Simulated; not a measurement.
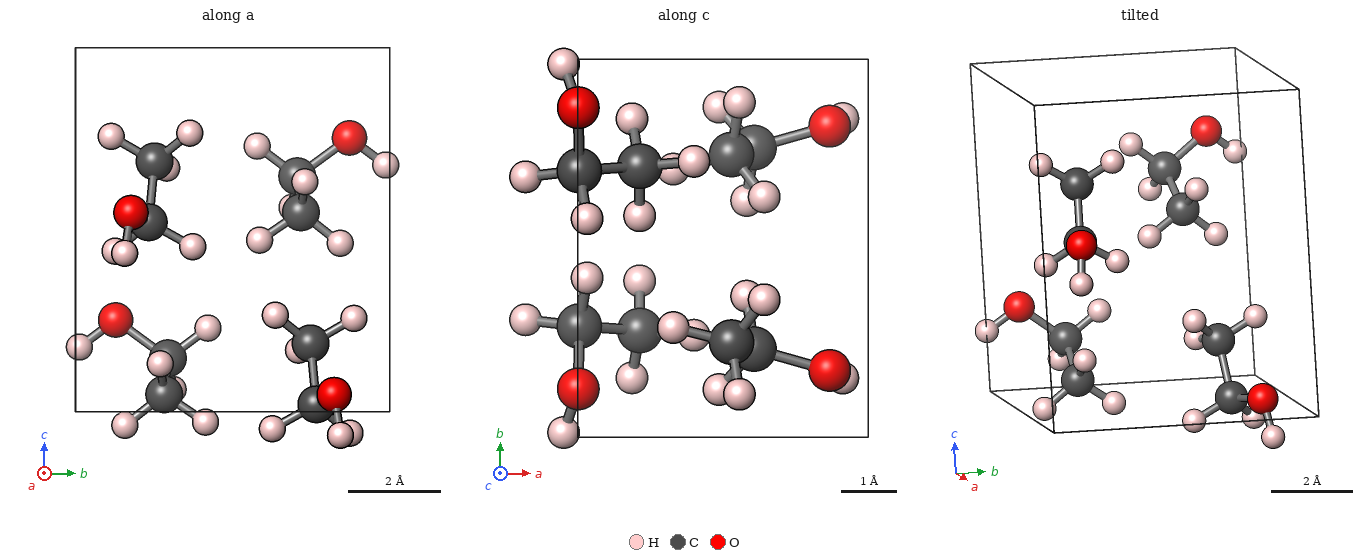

The crystal in a ball-and-stick representation, seen along the a axis, along the c axis and slightly off an axis. Lines trace the edges of the conventional unit cell. Finite groups of bonded atoms are drawn whole.

Bond cut-offs: C–C up to 1.76 Å, C–H up to 1.37 Å, C–O up to 1.65 Å, H–O up to 1.27 Å (cut-off distances).

The composition is H6C2O.

> What are the neighbours of O?

Each O has one H and one C in a bent arrangement (about 1.0 Å to H, 1.4 Å to C).

> Does the bonding give isolated units, chains, sheets or a framework?

The bonds build separate H6C2O groups.

The initial geometry was a measured structure from the Crystallography Open Database. The geometry comes from a coarse first relaxation with the program, DFT PBE+D3(BJ), scalar-relativistic, plane waves, PAW.

Run time: the PBE+D3(BJ) cell relaxation behind this (36 atoms in its input) took 1.8 min (wall time) on 8 threads of Arm Neoverse V1, with a peak memory of 1.5 GiB. The host was shared, so the time is rough. The program was a development build.
